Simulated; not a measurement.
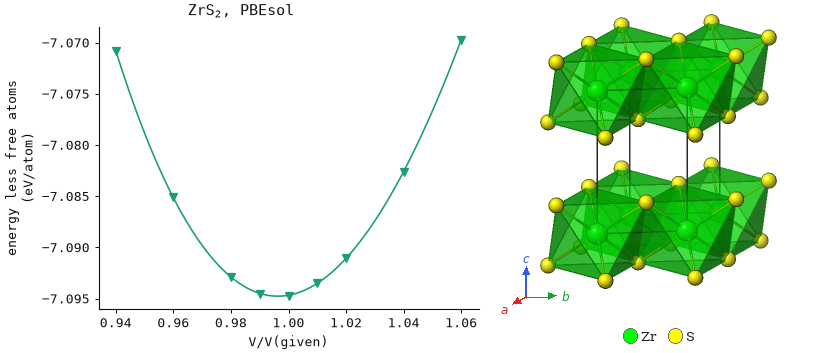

Plotted: energy less free atoms against V/V(given) for ZrS₂, space group P-3m1 (No. 164). The conventional cell is drawn beside the plot.

Structure:
```xyz
3
Lattice="3.6300 0.0000 0.0000 -1.8150 3.1437 0.0000 0.0000 0.0000 5.8500" Properties=species:S:1:pos:R:3 pbc="T T T"
Zr    0.0000    0.0000    0.0000
S     0.0000    2.0958    1.4578
S     1.8150    1.0479    4.3922
```

Calculation: periodic Kohn-Sham DFT of a crystal at fixed atoms, scaled to the stated factor times the given cell, energy less spherical unpolarised free atoms. Level: PBEsol.

| setting | value |
| --- | --- |
| method | all-electron LAPW |
| relativity | scalar |
| k mesh | 10×10×5 |
| occupations | Fermi–Dirac |
| smearing width | 0.01 eV |
| basis error target | 1 (meV/atom) |
| nucleus | Gaussian |

V(given) is 22.25 Å³/atom.

Question: Give the fitted equation-of-state parameters.

Answer: A third-order Birch–Murnaghan fit gives V0 = 22.17 Å³/atom, B0 = 98.4 GPa and B′ = 4.1.

Limits of the calculation: the atomic fractions, and in a volume scan the shape, are frozen while scaling, which makes layered, chain and framework solids too stiff.

The computed values:

```tsv
V/V(given)	energy less free atoms (eV/atom)
0.94	-7.0708
0.96	-7.0851
0.98	-7.0929
0.99	-7.0945
1.00	-7.0947
1.01	-7.0935
1.02	-7.0910
1.04	-7.0826
1.06	-7.0697
```

Cost: 9 timed runs behind this (inputs of 3 atoms) took 13 to 23 s of wall time each (median 14 s), on one thread of Intel Xeon 6975P-C (Granite Rapids). Launch command: `dft run input.yaml --threads 1 --pin off --max-ram 6144MiB --backend cpu --events-out ev --progress --plain --runs-dir out`. The hosts were shared, so the times are rough. The program was a development build.
